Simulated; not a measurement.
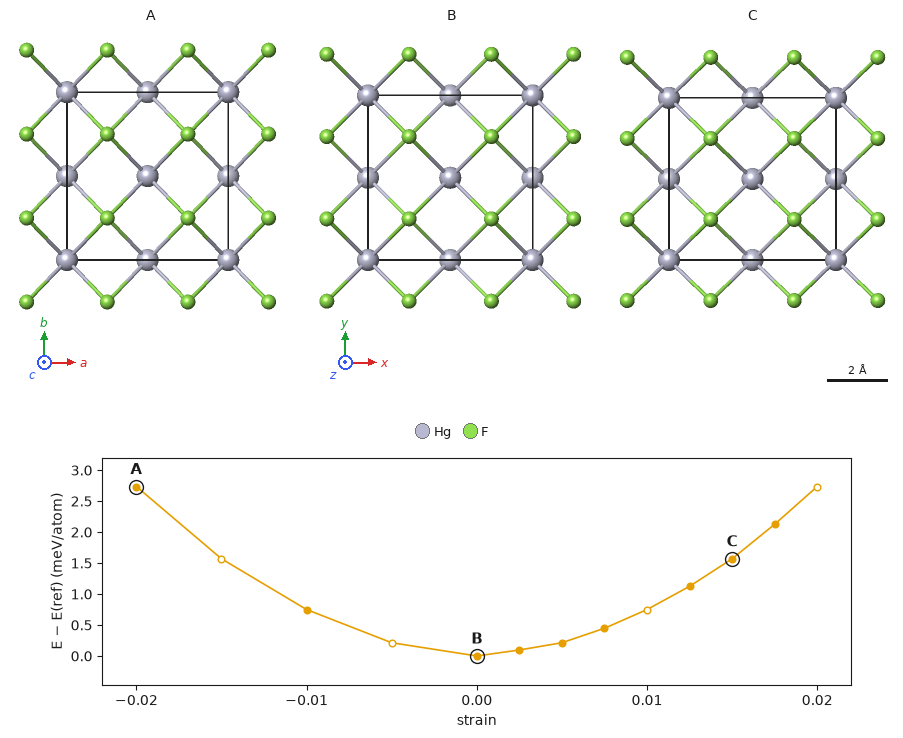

Energy scan for crystalline HgF2 (Fm-3m), in which the cell is strained along x and oppositely along y, with the atoms kept at their fractional coordinates. x, y and z are the Cartesian axes of the input. The lettered frames are marked on the plot. Hollow markers are points alike by symmetry, not computed again. A ball-and-stick model of the conventional cell (4 times the calculation's cell), seen along the c axis. Lengths and directions refer to the drawn axes.

The calculation used DFT LDA, scalar-relativistic, plane waves, PAW. Settings: plane-wave cutoff 420 eV; k-point mesh 8 × 8 × 8; occupations gaussian; smearing width 0.05 eV; no spin polarisation. Energies (free energies at the smearing named) are counted from the cell as listed in its source, which wasn't relaxed.

Q: What does the scan show?

A: The lowest computed point lies at the strain 0.00 (0.00 meV/atom). The unrelaxed reference is under a pressure of −5.0 GPa. The distortion takes the space group from Fm-3m to Fmmm. At the strain −0.02 the cell of the drawing goes a 5.540 → 5.429 Å, b 5.540 → 5.651 Å.

Timing: 9 of the runs behind this (LDA single point; inputs of 3 atoms) took 2 to 4 s of wall time each (median 4 s), on one thread of Arm Neoverse V1. Launch command: `dft run input.yaml --threads 1 --pin off --max-ram 2560MiB --backend cpu --events-out ev --progress --plain --runs-dir out`. The hosts were shared, and the program was a development build.
